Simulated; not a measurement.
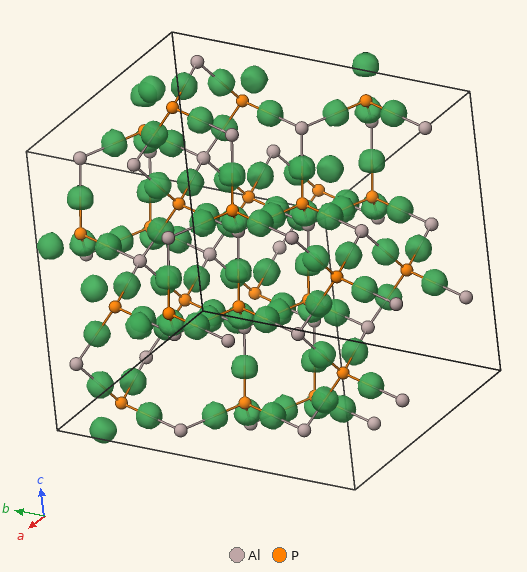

Figure 1: AlP. Isosurface of the electron localisation function at 0.9 (green), seen at an oblique angle. Core shells and regions of very low density are left out. Sticks mark near contacts.

Space group P6₃mc; a structure from a database of computed crystals, not necessarily the ambient phase.

All numbers below come from an electronic-structure code, DFT PBE, scalar-relativistic, plane waves, PAW.

In a PAW calculation such maps are meaningful between the atoms, not at the nuclei.

> Identify the bonds, lone pairs and shells in this picture.

At this value the surface marks out 96 regions between bonded Al–P atoms (shared pairs), counted in one cell of 48 atoms. Regions shared between cells count once.

Values along the shortest contacts:
Al–P (2.38 Å): the ELF peaks at about 0.95 between the atoms; a shared electron pair.

> Metal or insulator at this level of theory?

It is gapped, with a Kohn–Sham gap of 2.3 eV on the k-point mesh, an upper bound to the gap of this method.

A run of the PBE single point behind this (48 atoms in its input) took 26 s on 4 threads of Arm Neoverse N1, with a peak memory of 1.6 GiB. The command was `dft run input.yaml --threads 4 --pin off --max-ram 8192MiB --backend cpu --events-out ev --progress --plain --runs-dir out`. The host was shared, and the program was a development build.
